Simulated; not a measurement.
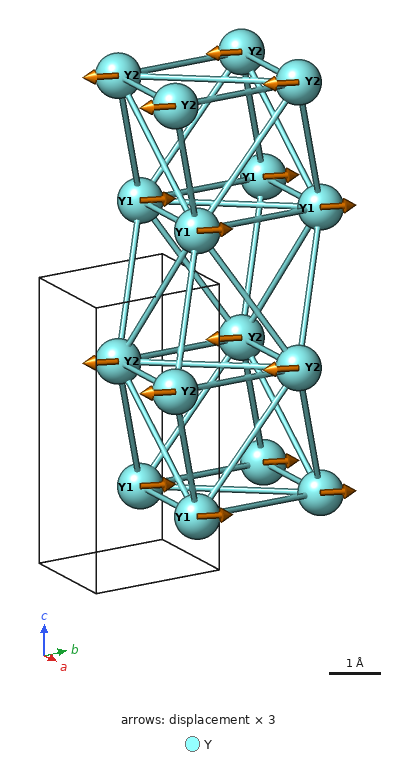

A symmetric starting cell of Y. The orange arrows show how the atoms are displaced (without the part that the change of the cell carries along), magnified 3 times. Besides, the cell is strained by +3.4 % along [3 0 1], +0.8 % along [1 2 0], −2.2 % along [2 0 −3] (volume +1.9 %). The picture is a ball-and-stick view of the cell of the calculation, repeated 2 × 2 × 2 with one cell outlined, seen slightly off an axis.

Theory: DFT PBE, scalar-relativistic, plane waves, PAW. (plane-wave cutoff 420 eV; k-point mesh 12 × 12 × 8; occupations gaussian; smearing width 0.1 eV; no spin polarisation)

### How are the atoms displaced, and what does the calculation give?

Atoms are displaced by 0.25 Å relative to the cell: Y1 0.25 Å along [1 2 0]. No relaxation follows. The starting cell wasn't computed here and needn't be at equilibrium, so the pressure needn't be due to the change alone. The pressure is −1.1 GPa (not all of it need come from the change, since the unchanged cell can be under pressure at this level too). The principal stresses (compression positive) are 1.1 GPa roughly along c, −0.5 GPa along [1 2 0], −4.0 GPa along a. The largest forces, 0.69 eV/Å, act on Y1 and Y2; on Y1 it points along [−1 −2 0]. The forces point straight back along the displacements (cosine −1.00). Among the bonded contacts that change: Y–Y 3.564 → 3.267 to 3.798 Å, Y–Y 3.651 → 3.696 to 3.744 Å. The space group (tolerance 0.01 Å) goes from P6_3/mmc (No. 194) to C2/c (No. 15).

Timing: the PBE single point behind this (2 atoms in its input) needed 33 s of wall time on one thread (processor not recorded). Launch command: `dft run input.yaml --threads 1 --pin off --max-ram 1331MiB --backend cpu --events-out ev --progress --plain --runs-dir out`. The program was a development build.
